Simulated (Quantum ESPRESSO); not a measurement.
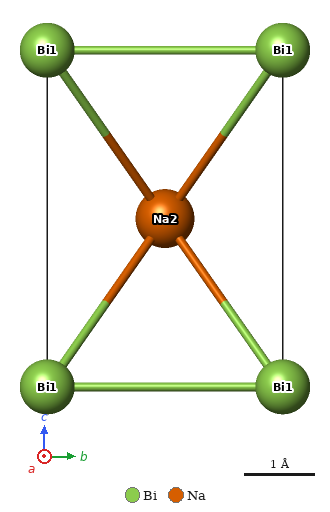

This is the input geometry for a relaxation of crystalline NaBi (set up in P4/mmm). The picture is a ball-and-stick view of the cell of the calculation, seen along the a axis.

The run lets cell and atoms move.

These are results of Kohn-Sham DFT of a periodic cell, PBE with D3(BJ), PseudoDojo 0.4.1 SR PBE standard (Quantum ESPRESSO 7.5), not measurements.

The input:
```
&CONTROL
  calculation = 'vc-relax'
  prefix = 'pwscf'
  outdir = './tmp'
  pseudo_dir = './pseudo'
  tprnfor = .true.
  tstress = .true.
  disk_io = 'low'
  nstep = 40
  forc_conv_thr = 0.0004
  etot_conv_thr = 1d-05
/
&SYSTEM
  ibrav = 0
  nat = 2
  ntyp = 2
  ecutwfc = 88
  nbnd = 19
  occupations = 'smearing'
  smearing = 'fd'
  degauss = 0.00367493
  vdw_corr = 'grimme-d3'
  dftd3_version = 4
/
&ELECTRONS
  conv_thr = 4d-10
  electron_maxstep = 120
  mixing_beta = 0.5
/
&IONS
  ion_dynamics = 'bfgs'
/
&CELL
  cell_dynamics = 'bfgs'
  press = 0
  press_conv_thr = 0.3
/
ATOMIC_SPECIES
Bi   208.9804 Bi.upf
Na    22.9898 Na.upf
CELL_PARAMETERS angstrom
   3.4052036200    0.0000000000    0.0000000000
   0.0000000000    3.4052036200    0.0000000000
   0.0000000000    0.0000000000    4.8671386200
ATOMIC_POSITIONS crystal
Bi     0.0000000000    0.0000000000    0.0000000000
Na     0.5000000000    0.5000000000    0.5000000000
K_POINTS automatic
8 8 6 0 0 0
```

Run as
```bash
OMP_NUM_THREADS=1 pw.x -in pw.in > pw.out
```

### Predict the outcome.

After 9 geometry steps the energy has fallen by 3.0 meV per atom. All forces vanish by symmetry, so only the cell relaxes. The pressure goes from −0.91 to 0.01 GPa. The atoms keep their places relative to the cell (all moves are under 0.005 Å). The drawn cell changes as follows: a = b 3.405 → 3.389 Å (−0.5 %), c 4.867 → 4.764 Å (−2.1 %); the volume changes by −3.1 %. Some distances before and after: Bi1–Na2 3.423 → 3.379 Å, Bi1–Bi1 3.405 → 3.389 Å, Na2–Na2 3.405 → 3.389 Å. The space group stays P4/mmm (No. 123). The run took 8.9 min on 1 thread of Arm Neoverse V1, with other jobs on the host, peak memory 0.17 GiB.

The end point in the same view:

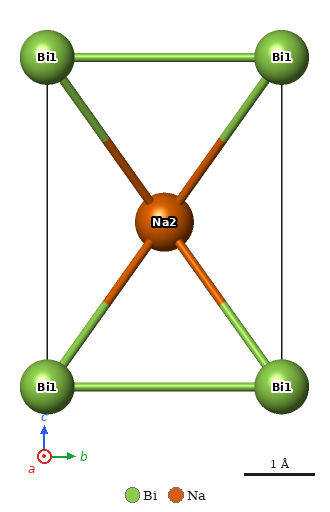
